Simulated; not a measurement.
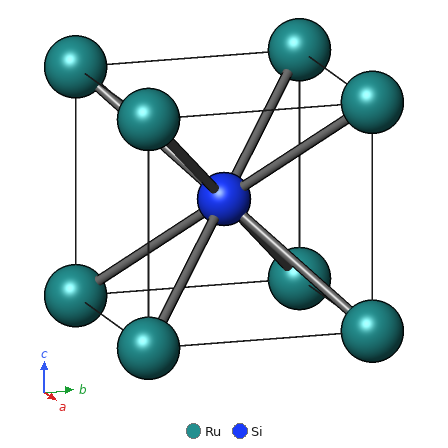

System: SiRu, space group Pm-3m (No. 221). The picture shows the conventional cell.

Starting cell:
```cif
data_structure
_symmetry_space_group_name_H-M 'P 1'
_symmetry_Int_Tables_number 1
_cell_length_a 2.9161
_cell_length_b 2.9161
_cell_length_c 2.9161
_cell_angle_alpha 90.000
_cell_angle_beta 90.000
_cell_angle_gamma 90.000
_cell_volume 24.80
loop_
_atom_site_label
_atom_site_type_symbol
_atom_site_fract_x
_atom_site_fract_y
_atom_site_fract_z
_atom_site_occupancy
Ru1 Ru 0.00000 0.00000 0.00000 1
Si1 Si 0.50000 0.50000 0.50000 1
```

Calculation: all-electron LAPW DFT, no spin polarisation; energies at scaled volumes of the given cell, shape and fractions fixed, counted from the fit's minimum, third-order Birch-Murnaghan fit. Level: LDA.

k mesh 9×9×9; occupations Fermi–Dirac; smearing width 0.05 eV; potentials all electron LAPW, scalar relativistic; program settings basis error eV/atom 0.001.

Predict the energy against volume. The volume takes the values 11.66, 11.90, 12.15, 12.40, 12.65, 12.89, 13.14 Å³/atom.

A third-order Birch–Murnaghan fit gives V0 = 12.13 Å³/atom, B0 = 291 GPa and B′ = 4.5. The energy is 17.90 meV/atom at volume 11.66 Å³/atom and 66.62 meV/atom at 13.14 Å³/atom; the lowest computed point is at volume 12.15 Å³/atom (0.04 meV/atom), in a single well.

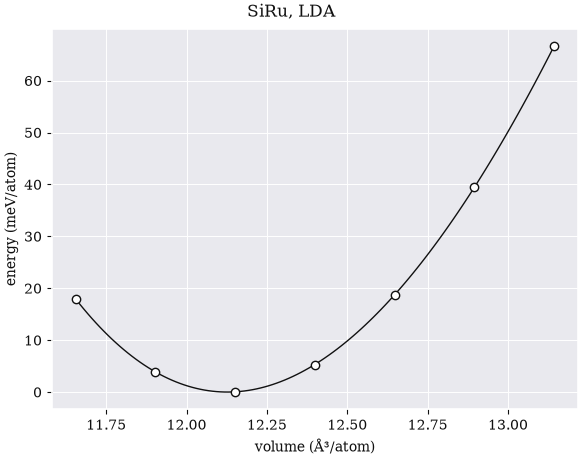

A run of the LDA equation of state behind this (2 atoms in its input) took 2.1 min of wall time on one thread of Intel Xeon at 2.5 GHz (Skylake/Cascade Lake). The host was shared, so the time is rough. The program was a development build.
